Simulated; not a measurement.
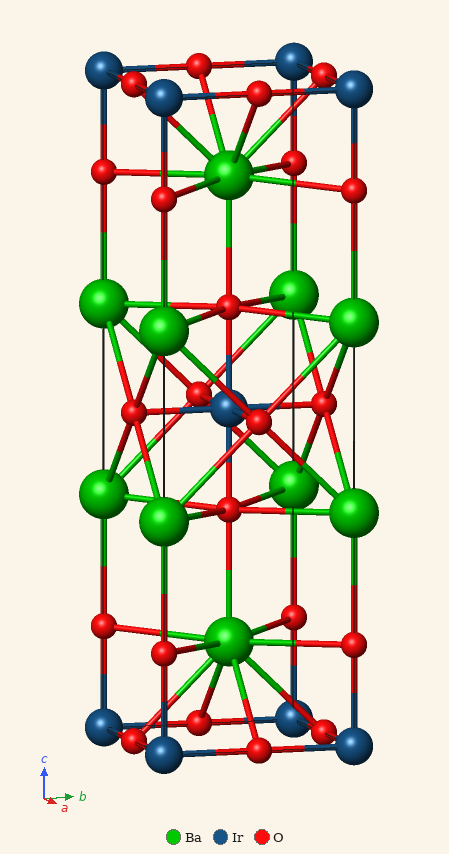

A ball-and-stick rendering, viewed slightly off an axis. The lines enclose the conventional unit cell; boundary atoms appear with their images.

Bonds shown: Ba–O up to 3.47 Å, Ir–O up to 2.58 Å (cut-off distances).

**Determine the stoichiometry.**

Ba2IrO4. The cell holds 4 Ba, 2 Ir, 8 O, counting shared atoms by their share.

**Give the crystal system and centring.**

Body-centred tetragonal.

**Space group?**

I4/mmm (No. 139), with Ba on 4e, Ir on 2a, O on 4c and O on 4e.

**Identify the structure type.**

K₂NiF₄ type.

**Describe the coordination of Ir.**

Each Ir has six O in an octahedral arrangement.

**Is the bonded network molecular, chain-like, layered or three-dimensional?**

With all bonds counted the structure is a three-dimensional framework. Leaving out the bonds to Ba, what remains is IrO4 layers parallel to (001).

The model was built from a structure listed in the Materials Project. Earlier steps of the study may have refined or changed the cell and positions. An electronic-structure calculation with the program was run on it.

At this level of theory the cell isn't at rest (stretched, at -5 GPa), so its distances can differ from those at equilibrium, the more so the softer the solid.

Time and hardware: a run of the PBEsol single point behind this (7 atoms in its input) took 19 s of wall time on 2 threads of AMD EPYC 7R43 (Zen 3), with a peak memory of 0.54 GiB. Launch command: `dft run input.yaml --threads 2 --pin off --max-ram 5120MiB --backend cpu --events-out ev --progress --plain --runs-dir out`. The host was shared, so the time is rough. The program was a development build.
